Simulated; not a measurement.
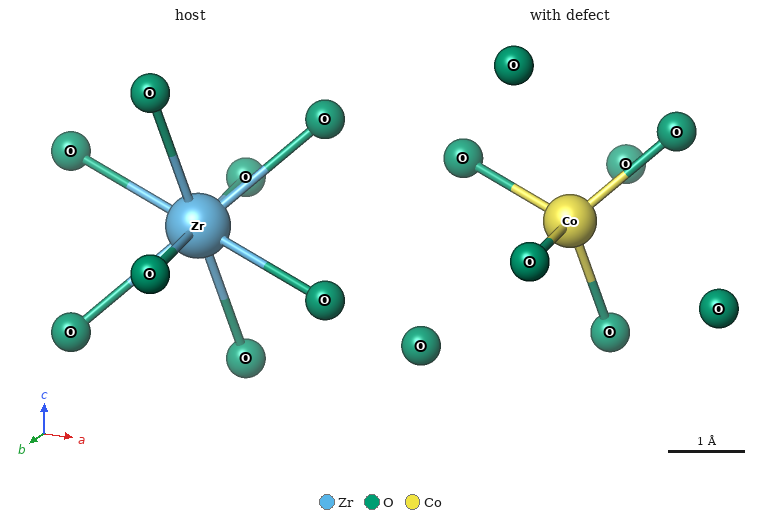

Left: perfect ZrO2. Right: the same region with one point defect, after relaxing the atoms in a supercell of 24 sites. Style: ball-and-stick. Shown: the atoms within 3.3 Å of one point, from a free direction.

Level of theory: DFT PBE, scalar-relativistic, plane waves, PAW. (plane-wave cutoff 420 eV; k-point mesh 2 × 2 × 2; occupations gaussian; smearing width 0.01 eV; collinear spin) The cell is small and the k-mesh coarse, so the numbers are rough. The axes drawn are those of the host's conventional cell.

What kind of defect was made?

Answer. A zirconium atom is replaced by cobalt.

The charge state of the cell is 0.

What does the relaxation do around it?

Answer. In the host the Zr atom has 8 O at 2.22 Å; the Co atom ends with 4 O at 1.86 Å. Of the host's atoms, an oxygen atom moves furthest from its site, by 0.38 Å. The cell's net moment is 5.00 μB.

Time and hardware: of two of the runs behind this (inputs of 24 atoms), the shorter needed 0.93 s of wall time and the longer 2.8 min, on 4 threads of Arm Neoverse V1 or Intel Xeon 6975P-C (Granite Rapids). The machines were shared with other jobs. The program was a development build.
